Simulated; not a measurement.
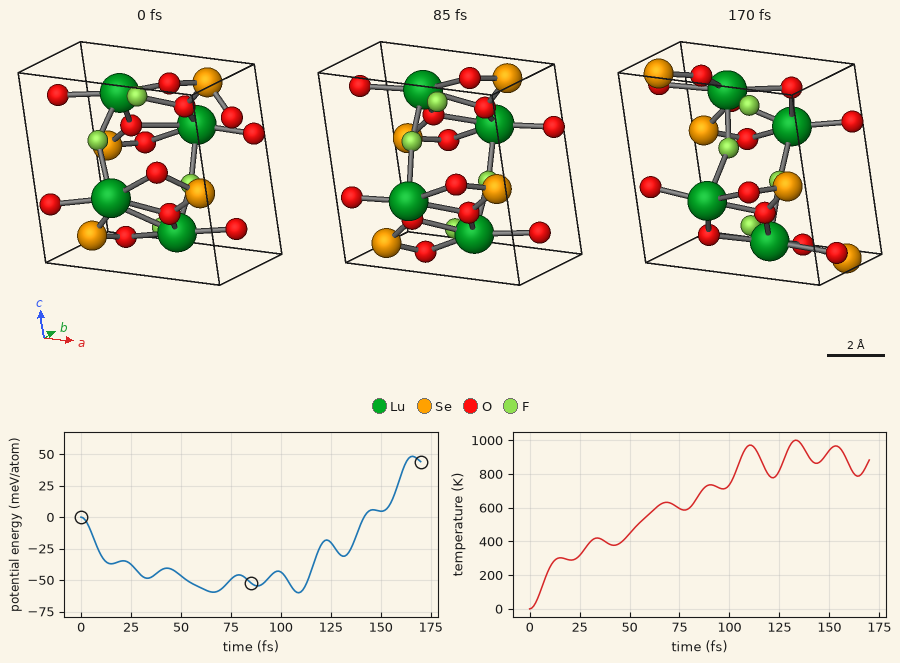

A Born-Oppenheimer molecular dynamics run of a 24-atom cell of LuSeO₃F, 170 fs long. It starts from the last geometry of an earlier run. Frames and the history of the run. A ball-and-stick model of the reduced simulation cell, seen slightly off an axis. Atoms that leave the cell re-enter on the other side. Bonds to atoms that aren't drawn are left out. Lengths and directions refer to the drawn axes.

All numbers below come from an electronic-structure code, DFT PBEsol, scalar-relativistic, plane waves, PAW. Run with plane-wave cutoff 420 eV; k-point mesh 1 × 1 × 2; Fermi-Dirac smearing 0.05 eV; Nosé-Hoover thermostat (NVT); set temperature 1170 K; time step 1 fs; atoms at rest at the start; thermostat time 100.0 fs.

**What happens in this trajectory?**

In the second half of the run the atoms are, in the root-mean-square, this far from where they began (common drift taken out): F 0.71 Å, O 0.58 Å, Se 0.52 Å, Lu 0.25 Å. The run lasts only 170 fs, too short to tell vibration from diffusion. Over the second half the temperature averages 857 K (spread ±90 K). The potential energy is still drifting at the end, so the run hasn't reached equilibrium. The potential energy in the second half lies on average 17.9 meV per atom below the first frame. The atoms start at rest, so the thermostat has only the motion that the forces set off to work on.

Cost: 26 min on 1 thread of Arm Neoverse V1 (shared host), peak memory 0.79 GiB.
